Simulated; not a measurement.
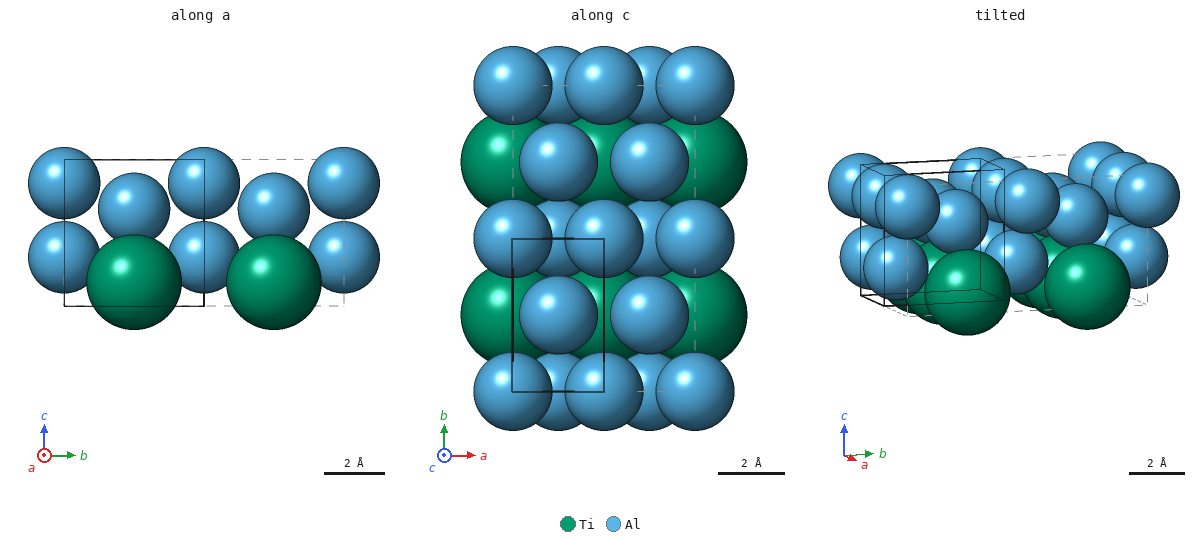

Structure drawing (space-filling), viewed along the a axis, along the c axis and slightly off an axis. Solid lines give the conventional unit cell, repeated here 2×2×1 times.

State composition, symmetry and coordination.

Its composition is TiAl$_{3}$. Its lattice is primitive orthorhombic, its space group Pmm2 (No. 25). Atoms per cell: 4 (1 Ti, 3 Al). Each Ti has ten Al and two Ti in an anticuboctahedral arrangement (about 2.8 Å to Al, 2.8 Å to Ti). Al takes three kinds of site: 1d with eight Al and four Ti in an anticuboctahedral arrangement (about 2.8 to 2.9 Å to Al, 2.8 Å to Ti); 1c with eight Al and four Ti in an anticuboctahedral arrangement (about 2.8 Å to Al, 2.8 Å to Ti); 1a with ten Al and two Ti in an anticuboctahedral arrangement (about 2.8 to 2.9 Å to Al, 2.8 Å to Ti).

It goes back to a structure listed in the Materials Project. Earlier steps of the study, as a rule a relaxation of our own, may have changed the cell and positions, so they can lie some per cent off the listed ones. It was run through an electronic-structure code as a DFT input.

Time and hardware: the PBEsol single point behind this (4 atoms in its input) took 6.3 s on 2 threads of AMD EPYC 7R43 (Zen 3), with a peak memory of 0.54 GiB. Command: `dft run input.yaml --threads 2 --pin off --max-ram 5120MiB --backend cpu --events-out ev --progress --plain --runs-dir out`. The host was shared, and the program was a development build.
